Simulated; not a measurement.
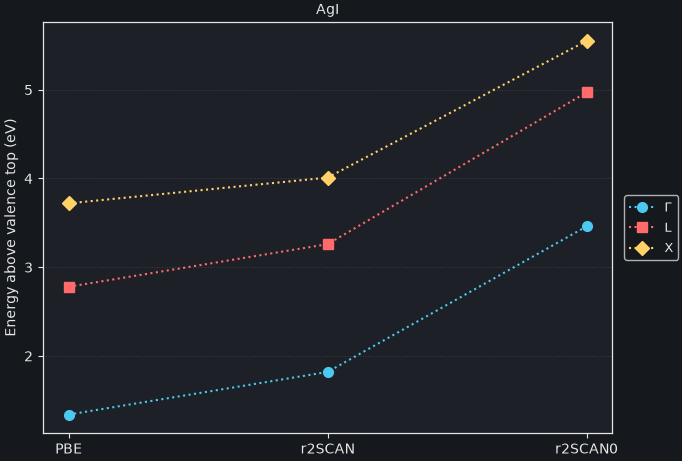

Lowest conduction level at each named k point, counted from the valence-band top at Γ, by several methods on one cell of zincblende AgI, space group F-43m (No. 216), 2 atoms in the primitive cell, relaxed with r2SCAN; cubic a = 6.577 Å. All runs are without spin-orbit coupling and carry no moments.

| method | program | Γ (eV) | L (eV) | X (eV) |
| --- | --- | --- | --- | --- |
| PBE | unnamed code | 1.34 | 2.78 | 3.72 |
| r2SCAN | unnamed code | 1.82 | 3.26 | 4.01 |
| r2SCAN0 | unnamed code | 3.46 | 4.97 | 5.55 |

Estimate the PBE0 values. It was run as: PBE0, built-in PAW set, 4×4×4 k mesh, 420 eV cutoff, fixed occupations.

Exact exchange opens the gap over the semilocal values shown, the highest of which is 1.82 eV (r2SCAN) at Γ. PBE0 gives 3.18 eV at Γ, 4.67 eV at L and 5.39 eV at X, which is +1.84 eV from PBE at Γ.

Does PBE0 shift these levels rigidly from PBE?

The shifts are +1.84 eV at Γ, +1.89 eV at L and +1.67 eV at X, and at points that aren't plotted +2.09 eV (W): over the named points that both runs hold, a spread of 0.42 eV on a mean of 1.87 eV, so one shift describes them only roughly.

How do the methods rank at Γ?

From low to high: PBE 1.34, r2SCAN 1.82, PBE0 3.18, r2SCAN0 3.46 eV.

Settings. PBE: built-in PAW set, 6×6×6 k mesh, 420 eV cutoff, Fermi-Dirac smearing of 0.02 eV. r2SCAN: built-in PAW set, 6×6×6 k mesh, 500 eV cutoff, fixed occupations. r2SCAN0: built-in PAW set, 4×4×4 k mesh, 500 eV cutoff, fixed occupations.

These are four of the 7 methods that were run on this cell. Spin-orbit coupling is left out, which matters for I. r2SCAN, PBE0 and r2SCAN0: the PAW data sets were made with another functional. LDA, GGA and most meta-GGA functionals understate gaps. PBE0 and r2SCAN0: the k mesh is thin for exact exchange.

Wall times with 2 atoms in the input: PBE single point, 1 s on 4 threads; r2SCAN single point, 2.2 s on 4 threads; PBE0 single point, 55 s on 2 threads; r2SCAN0 single point, 58 s on 2 threads. They ran on AMD EPYC 7R43 (Zen 3) or Arm Neoverse V2. Launch command of the longest: `dft run input.yaml --threads 2 --pin off --max-ram 2211MiB --backend cpu --events-out ev --progress --plain --runs-dir out`. This isn't a like-for-like benchmark. The hosts were shared, so the times are rough. The program was a development build.
